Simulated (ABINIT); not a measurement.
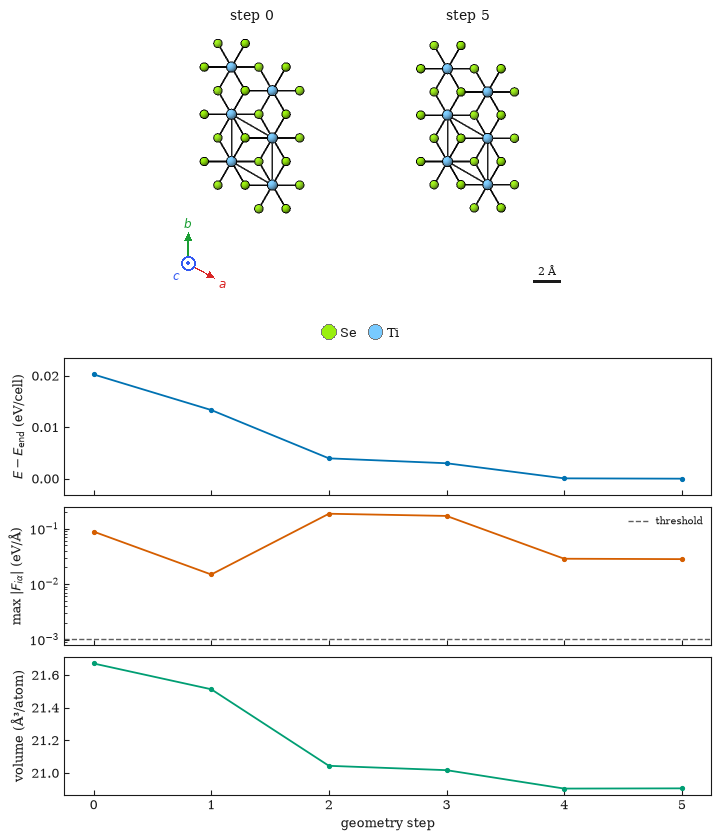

First and last geometry of a relaxation of a crystal of TiSe₂ (set up in P-3m1), with the history of the run. The picture is a ball-and-stick view of the cell of the calculation, repeated 1 × 2 × 1 with one cell outlined, seen along the c axis.

The run lets cell and atoms move.

Theory: Kohn-Sham DFT of a periodic cell, PBEsol, PseudoDojo NC SR PBEsol v0.4.1 standard in ABINIT 10.8.3.

Input file:
```
pp_dirpath "./"
pseudos "Se.upf, Ti.upf"

acell 3*1.0 Angstrom
rprim
     3.5360000000     0.0000000000     0.0000000000
    -1.7680000000     3.0622658278     0.0000000000
     0.0000000000     0.0000000000     6.0040000000
ntypat 2
znucl 34 22
natom 3
typat 1 1 2
chkprim 0
chksymtnons 0
tolsym 1.0e-6
xred
            2/3            1/3   0.7448000000
            1/3            2/3   0.2552000000
            0.0            0.0            0.0

ecut 1170.089609 eV
ecutsm 0.5

kptopt 1
ngkpt 7 7 4
nshiftk 1
shiftk 0.0 0.0 0.0

ixc -116133

nband 27
occopt 3
tsmear 0.05 eV

nstep 80
tolvrs 1.0e-12

iomode 3
prteig 0
prtebands 0
prtwf 0
prtden 0

ionmov 2
optcell 2
ntime 50
tolmxf 2.0e-5
dilatmx 1.08
```

Run as
```bash
abinit run.abi > log 2>&1
```

What do the curves and the structures tell?

The run was cut off at its time limit before it had confirmed the relaxation, so the last structure need not be the relaxed one. The largest moves relative to the cell, 0.013 Å, are those of Se atoms. Ti stays in place. Cell: a = b 3.536 → 3.474 Å (−1.8 %), c 6.004 → 6.002 Å (0.0 %). Volume −3.5 %. Some distances before and after: Se–Ti 2.553 → 2.531 Å. The space group stays P-3m1 (No. 164). Over 5 geometry steps the energy falls by 20.3 meV per cell of the calculation. The largest force component goes from 0.089 to 0.028 eV/Å. Pressure: −2.39 GPa at the start and −0.07 GPa at the end.

```
step  E − E(0), meV/atom  largest force component, eV/Å  pressure, GPa  volume, Å³/atom
   0                0.00                         0.0887          -2.39           21.671
   1               -2.31                         0.0149          -1.77           21.513
   2               -5.44                         0.1864           0.12           21.044
   3               -5.76                         0.1702           0.14           21.017
   4               -6.74                         0.0287          -0.06           20.904
   5               -6.76                         0.0283          -0.07           20.906
```

The PBEsol cell relaxation behind this (3 atoms in its input) was stopped at its time limit after 25 min of wall time on one thread of Arm Neoverse V1. The host was shared with other jobs, which can slow a run.
